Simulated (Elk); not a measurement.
A periodic structure is given below.

```cif
data_structure
_symmetry_space_group_name_H-M 'P 1'
_symmetry_Int_Tables_number 1
_cell_length_a 6.6841
_cell_length_b 6.6841
_cell_length_c 6.6841
_cell_angle_alpha 90.000
_cell_angle_beta 90.000
_cell_angle_gamma 90.000
_cell_volume 298.62
loop_
_atom_site_label
_atom_site_type_symbol
_atom_site_fract_x
_atom_site_fract_y
_atom_site_fract_z
_atom_site_occupancy
Tl1 Tl 0.00000 0.00000 0.00000 1
Br1 Br 0.50000 0.00000 0.00000 1
Tl2 Tl 0.00000 0.50000 0.50000 1
Br2 Br 0.50000 0.50000 0.50000 1
Tl3 Tl 0.50000 0.00000 0.50000 1
Br3 Br 0.00000 0.00000 0.50000 1
Tl4 Tl 0.50000 0.50000 0.00000 1
Br4 Br 0.00000 0.50000 0.00000 1
```

Give a crystallographic description of this input.

Answer. The solid is TlBr. It is face-centred cubic, space group Fm-3m (No. 225). The prototype is rock salt (NaCl type). With Z = 4, the cell contains 4 Tl, 4 Br. Tl sits among six Br in an octahedral arrangement at 3.34 Å. Br is linked to six Tl in an octahedral arrangement at 3.34 Å. The bonds build a three-dimensional framework.

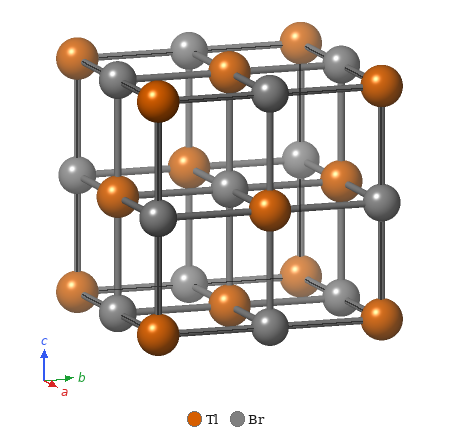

An orthographic ball-and-stick view of the structure, slightly off an axis. The parallelepiped is the conventional unit cell. Colours: thallium orange, bromine grey.

The initial geometry was a structure listed in the Materials Project. Earlier steps of the study may have refined or changed the cell and positions. Elk was used for an electronic-structure calculation on it.

Timing: the Elk run behind this (2 atoms in its input) needed 40 s on one thread (processor not recorded). Command: `OMP_NUM_THREADS=1 elk`.
